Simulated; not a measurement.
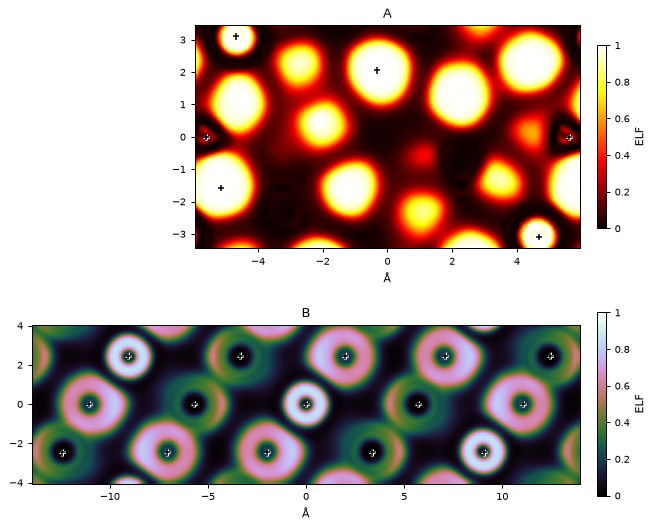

The ELF of 2 systems, each on a plane through atoms (crosses mark nuclei in the plane).

Level of theory: DFT PBE, scalar-relativistic, plane waves, PAW.

System 1: SrSn$_{2}$As$_{2}$, the (110) plane of the conventional cell. Space group R-3m; started from the database_166 prototype, which need not be the ambient phase.

System 2: LiAlH$_{4}$, the (111) plane of the conventional cell. Space group I4₁/a; a structure from a database of computed crystals, not necessarily the ambient phase; started from the database_15 prototype, which need not be the ambient phase.

```
CELL_PARAMETERS angstrom
3.26563 0.00000 3.20749
3.20741 0.00000 -3.26631
0.00000 10.23869 0.00000
ATOMIC_POSITIONS crystal
Li 0.00005 0.50000 0.74992
Li 0.50005 0.00000 0.24992
Li 0.00005 0.00000 0.49987
Li 0.50005 0.50000 0.99987
Al 0.00005 0.50000 0.24988
Al 0.50005 0.00000 0.74988
Al 0.00005 0.00000 0.99992
Al 0.50005 0.50000 0.49992
H 0.32562 0.25331 0.83370
H 0.82562 0.75331 0.33370
H 0.17448 0.74669 0.91609
H 0.67448 0.24669 0.41609
H 0.32562 0.75331 0.41609
H 0.82562 0.25331 0.91609
H 0.17448 0.24669 0.33370
H 0.67448 0.74669 0.83370
H 0.24669 0.32544 0.58372
H 0.74669 0.82544 0.08372
H 0.25342 0.67456 0.16608
H 0.75342 0.17456 0.66608
H 0.24669 0.82544 0.66608
H 0.74669 0.32544 0.16608
H 0.25342 0.17456 0.08372
H 0.75342 0.67456 0.58372
```

Which map belongs to which system?

Answer. Panel A is system 2, LiAlH$_{4}$: the plane holds Li, Al and H. Al–H (1.65 Å): the ELF peaks at about 1 in the valence shell of H, 0.6 Å from its nucleus, and is about 1 at the midpoint. Panel B is system 1, SrSn$_{2}$As$_{2}$: the plane holds Sr, Sn and As. Sn–As (2.82 Å): the ELF peaks at about 0.70 in the valence shell of As, 1.1 Å from its nucleus, and is about 0.55 at the midpoint.

Cost: of two timed runs behind this (PBE cell relaxation; inputs of 5 to 12 atoms), the shorter took 1.8 min of wall time and the longer 8.5 min, on one thread of Arm Neoverse V2. Launch command: `dft run input.yaml --threads 1 --pin off --max-ram 2560MiB --backend cpu --events-out ev --progress --plain --runs-dir out`. The hosts were shared, and the program was a development build.
